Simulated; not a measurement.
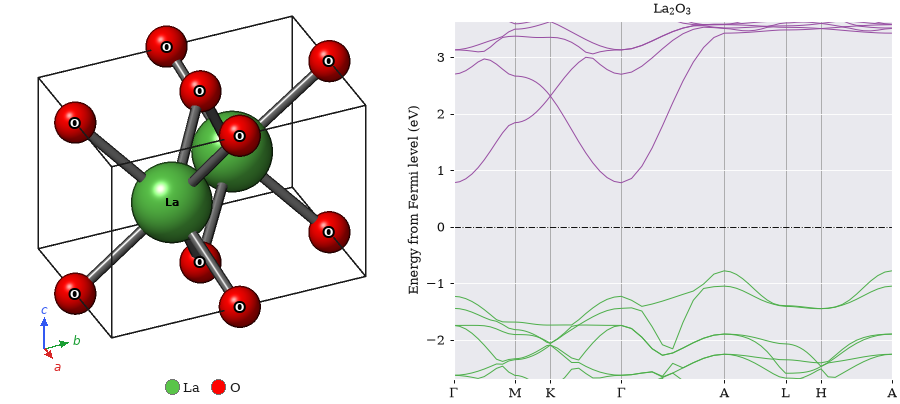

Band structure, beside the structure. Energies are counted from the Fermi level. The path runs straight from each named point to the next.

This input was run:

```yaml
crystal:
  lattice:
    - [6.3702727145, 0.0, 0.0]
    - [-3.1851363572, 5.5168179998, 0.0]
    - [0.0, 0.0, 3.2898942108]
  atoms:
    - { symbol: La, position: [0.6666666667, 0.3333333333, 0.498103] }
    - { symbol: La, position: [0.3333333333, 0.6666666667, 0.501897] }
    - { symbol: O, position: [0.504607, 0.0, 0.0] }
    - { symbol: O, position: [0.0, 0.504607, 0.0] }
    - { symbol: O, position: [0.495393, 0.495393, 0.0] }
kpoints:
  mp_grid: { grid: [5, 5, 8] }
  band_path:
    path:
      - [0.0, 0.0, 0.0]
      - [0.5, 0.0, 0.0]
      - [0.3333333333, 0.3333333333, 0.0]
      - [0.0, 0.0, 0.0]
      - [0.0, 0.0, 0.5]
      - [0.5, 0.0, 0.5]
      - [0.3333333333, 0.3333333333, 0.5]
      - [0.0, 0.0, 0.5]
    npoints: 10
scf:
  occupations: { method: fermi_dirac, width: 0.05 }
hamiltonian:
  xc: pbesol
  pseudopotentials: { kind: all_electron, lapw: { basis_error: 0.002 } }
output:
  forces: true
  stress: true
  eigenvalues: true
```

System: La₂O₃, space group P321, 5 atoms in the cell.

Method: PBEsol, all-electron LAPW, no spin polarisation, no spin-orbit coupling, 5×5×8 k mesh, Fermi-Dirac smearing of 0.05 eV.

> Read off the fundamental gap and say whether it is direct.

A semiconductor. The gap along this path is 1.56 eV and indirect, from the valence-band top at A to the conduction-band bottom at Γ; the smallest direct gap is 2.01 eV, at Γ.

> How many bands meet at the valence-band top?

The top valence level at A is a single band, not degenerate (spin aside).

> What are the direct gaps at L, M and Γ?

The direct gaps are 4.88 eV at L, 3.53 eV at M and 2.01 eV at Γ.

Spin-orbit coupling is left out, which matters for La. Semilocal functionals put the empty 4f levels of La too low. LDA, GGA and most meta-GGA functionals understate gaps. The cell is at −3 GPa in this functional. The usual form of La2O3 is the A type (P-3m1).

The PBEsol band structure behind this (5 atoms in its input) took 14 s of wall time on 4 threads of Intel Xeon 6975P-C (Granite Rapids), with a peak memory of 0.55 GiB. Command: `dft run input.yaml --threads 4 --pin off --max-ram 14336MiB --backend cpu --events-out ev --progress --plain --runs-dir out`. The host was shared, and the program was a development build.
